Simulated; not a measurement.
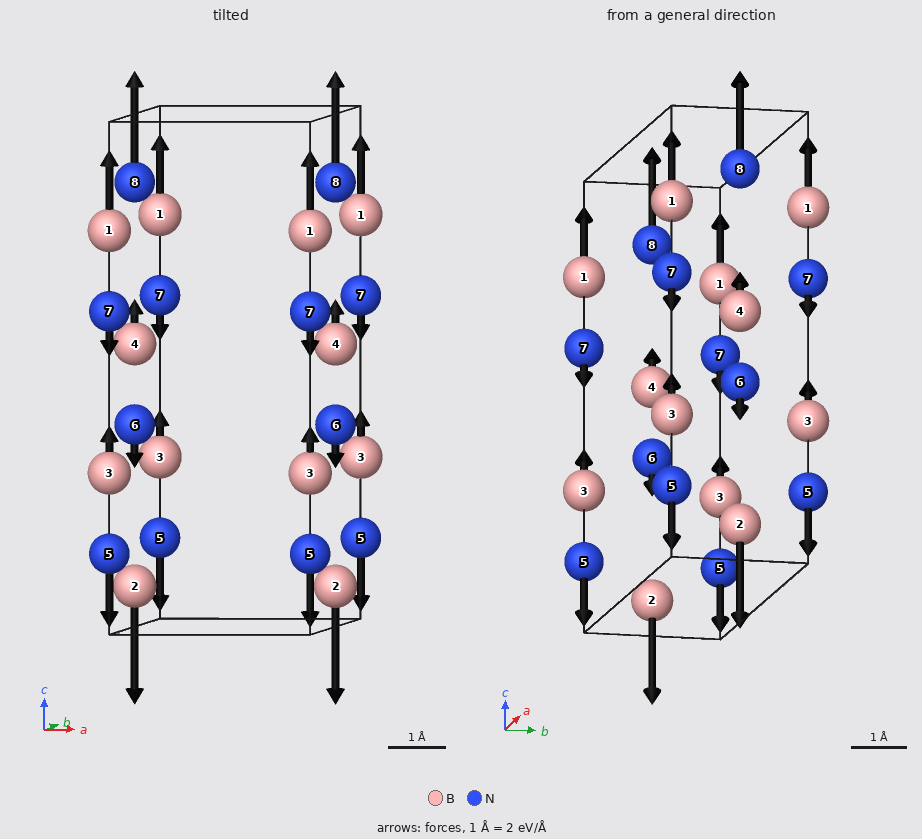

A spheres-only rendering, viewed slightly off an axis and from a general direction. Lines trace the edges of the simulation cell. The arrows are the computed forces on the atoms.

System: BN. Computed with an electronic-structure code, DFT PBE+D3(BJ), scalar-relativistic, plane waves, PAW. Settings: 420 eV cutoff, a 7×9×3 grid in reciprocal space, Gaussian smearing of 0.05 eV, no spin polarisation.

> Could this be the end point of a relaxation?

No. The atoms still feel forces of up to about 3.5 eV/Å, far above a usual threshold of 0.01 to 0.03 eV/Å.

It goes back to a structure listed in the Materials Project. The cell was then strained or its atoms displaced on purpose. It was run through an electronic-structure code as a DFT input.

Time and hardware: the PBE+D3(BJ) single point behind this needed 2.4 s of wall time on 2 threads of Intel Xeon 6975P-C (Granite Rapids). Shared host; development build.
